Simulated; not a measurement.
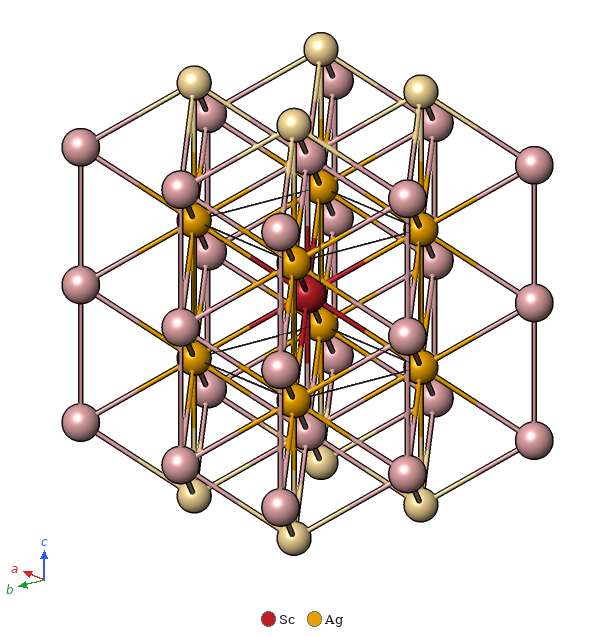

The crystal in a ball-and-stick representation, seen from a general direction. The frame is the conventional unit cell; atoms at its boundary are shown with their periodic copies. Neighbours across the faces are drawn wherever a bond reaches them, in fainter colours. Cell: a = 3.583 Å, b = 3.583 Å, c = 3.241 Å, α = 90.00°, β = 90.00°, γ = 90.00°.

The stoichiometry is ScAg. It takes space group P4/mmm (No. 123) on a primitive tetragonal lattice. In the cell are 1 Sc, 1 Ag, which makes 1 formula unit. Each Sc has eight Ag and two Sc (about 3.0 Å to Ag, 3.2 Å to Sc). Ag is linked to eight Sc and two Ag (about 3.0 Å to Sc, 3.2 Å to Ag). The bonds build a three-dimensional framework.

Its origin is a structure as deposited in the Crystallography Open Database. The cell was then strained or its atoms displaced on purpose. A calculation with the program used it as input.

At this level of theory the cell isn't at rest (stretched, at -6 GPa), so its distances can differ from those at equilibrium, the more so the softer the solid.

The PBEsol single point behind this (2 atoms in its input) took 7.7 s of wall time on one thread (processor not recorded). Launch command: `dft run input.yaml --threads 1 --pin off --max-ram 1228MiB --backend cpu --events-out ev --progress --plain --runs-dir out`. The program was a development build.
